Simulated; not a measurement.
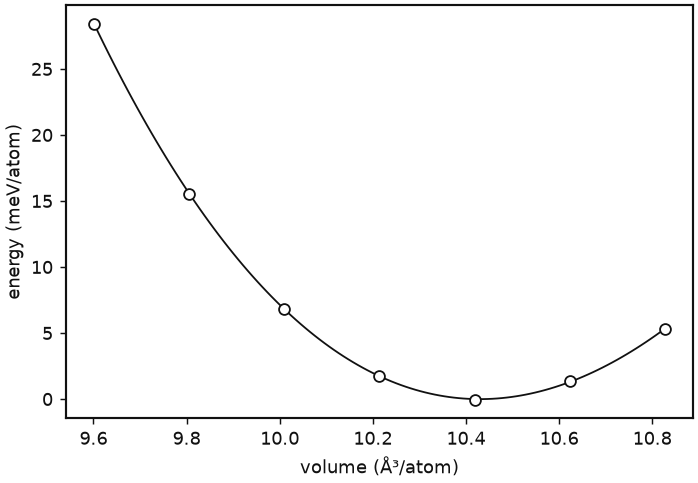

The plot gives the computed energy against volume for O, space group P6_3/mmc (No. 194).

Starting cell:
```
CELL_PARAMETERS angstrom
2.45819 0.00000 0.00000
-1.22910 2.12886 0.00000
0.00000 0.00000 7.80733
ATOMIC_POSITIONS crystal
O 0.33333 0.66667 0.17190
O 0.66667 0.33333 0.82810
O 0.66667 0.33333 0.67190
O 0.33333 0.66667 0.32810
```

Calculation: plane-wave DFT, no spin polarisation; energies at scaled volumes of the given cell, shape and fractions fixed, counted from the fit's minimum, third-order Birch-Murnaghan fit. Level: PBE.

```csv
setting,value
k mesh,12×12×4
occupations,Fermi–Dirac
smearing width,0.05 eV
potentials,built-in PAW
wave cutoff,420 eV
density cutoff,1680 eV
```

From this curve and the settings, what does the calculation give for the pressure at the same points?

The pressure falls from 11.80 GPa at volume 9.60 Å³/atom to −4.14 GPa at 10.83 Å³/atom, and changes sign near 10.43 Å³/atom.

```csv
volume (Å³/atom),pressure (GPa)
9.60,11.80
9.81,8.41
10.01,5.36
10.21,2.62
10.42,0.13
10.62,-2.12
10.83,-4.14
```

Note: spin is off for a triplet molecule; the atomic fractions, and in a volume scan the shape, are frozen while scaling, which makes layered, chain and framework solids too stiff.

The PBE equation of state behind this (4 atoms in its input) needed 5.2 s on 2 threads of Intel Xeon Platinum 8488C (Sapphire Rapids). The host was shared with other jobs. The program was a development build.
